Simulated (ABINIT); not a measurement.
Geometry relaxation of GaAs (part 3 of 3)

GaAs (F-43m, 2 atoms in the cell); Kohn-Sham DFT of a periodic cell, LDA, PseudoDojo NC SR LDA v0.4.1 standard, no spin polarisation (ABINIT 10.8.3); cutoff 1088.46 eV, 6×6×6 k-mesh, fermi-dirac of 0.05 eV. The structure derives from an entry of the Crystallography Open Database.

Geometry of the input (Å; fractional positions):
```
0.0000  2.8268  2.8268
2.8268  0.0000  2.8268
2.8268  2.8268  0.0000
As 0.7500  0.7500  0.7500
Ga 0.0000  0.0000  0.0000
```

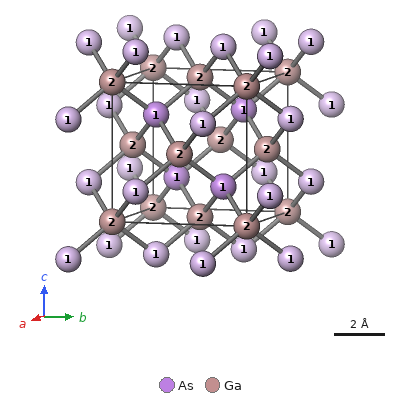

**Figure 1.** The starting structure (ball-and-stick view of the cell 4 times as large as that of the calculation, set on its symmetry axes, seen slightly off an axis; neighbours outside the cell are drawn fainter; atoms are numbered from 1 in the order of the input).

Key numbers:

- outcome: converged
- space group (tolerance 0.01 Å): F-43m (216)
- electrons treated: 28
- free energy: −4962.3069 eV
- Fermi energy: 4.339 eV
- gap on the k-point mesh: 0.49 eV
- pressure: 0.00 GPa
- final volume: 43.92 Å³
- largest force (length of the vector) at the end: under 0.001 eV/Å
- final cell: a = 3.960 Å, b = 3.960 Å, c = 3.960 Å, α = 60.00°, β = 60.00°, γ = 60.00°
- wall time: 29 s (CPU time 1.9 min)
- peak memory: 0.36 GiB

Hardware: 4 MPI ranks of AMD EPYC 9R45 (Zen 5). The host was shared with other jobs.
